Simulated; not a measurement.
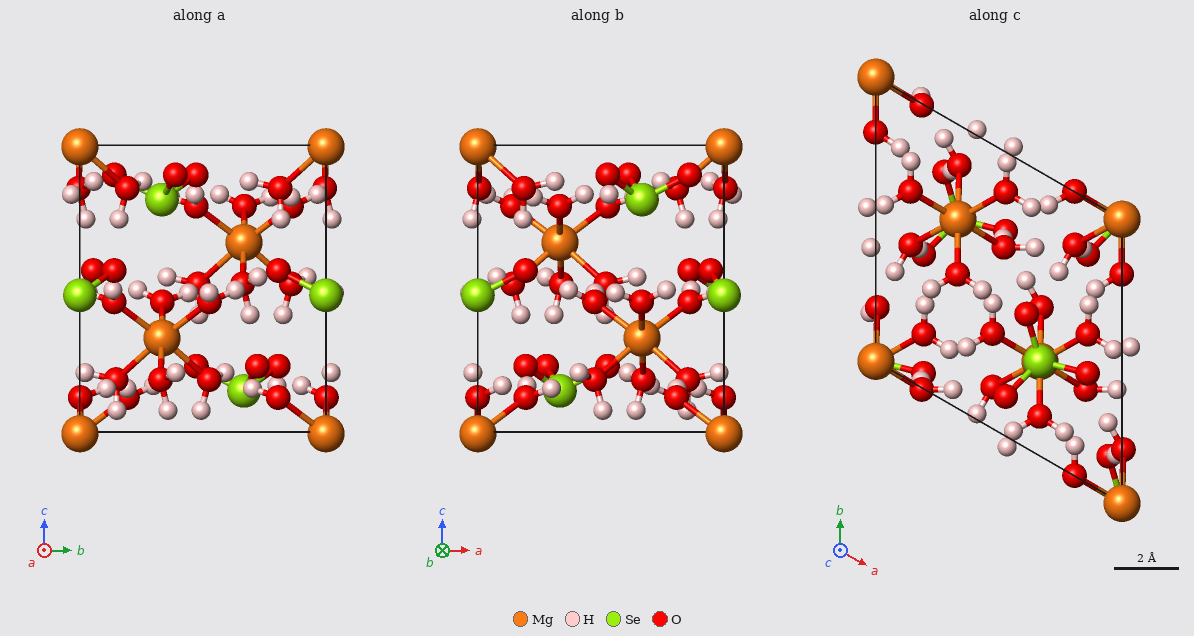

View along the a axis, along the b axis and along the c axis, drawn as a ball-and-stick model. The lines enclose the conventional unit cell; boundary atoms appear with their images.

Cell constants: a = 8.977 Å, b = 8.977 Å, c = 9.064 Å, α = 90.00°, β = 90.00°, γ = 120.00°.

Contacts drawn as bonds: H–O up to 1.27 Å, Mg–O up to 2.66 Å, O–Se up to 2.16 Å (cut-off distances).

The composition is MgH$_{12}$SeO$_{9}$.

To which lattice type does it belong?

Rhombohedral (trigonal R) lattice; the crystal system is trigonal.

To which atoms is each Mg bonded?

Each Mg has six O in an octahedral arrangement at about 2.1 Å.

What is the coordination of Se?

Three O in a trigonal pyramidal arrangement at about 1.7 Å.

Is the bonded network molecular, chain-like, layered or three-dimensional?

The bonds build separate MgH12O6 and SeO3 groups.

Provenance: a structure listed in the Materials Project. Earlier steps of the study may have refined or changed the cell and positions. It was run through an electronic-structure code as a DFT input.

At this level of theory the cell isn't at rest (force components up to 1.0 eV/Å), so its distances can differ from those at equilibrium, the more so the softer the solid.

Cost: the run behind this (23 atoms in its input) took 53 s of wall time on one thread of Arm Neoverse V2. Command: `dft run input.yaml --threads 1 --pin off --max-ram 2560MiB --backend cpu --events-out ev --progress --plain --runs-dir out`. The host was shared, so the time is rough. The program was a development build.
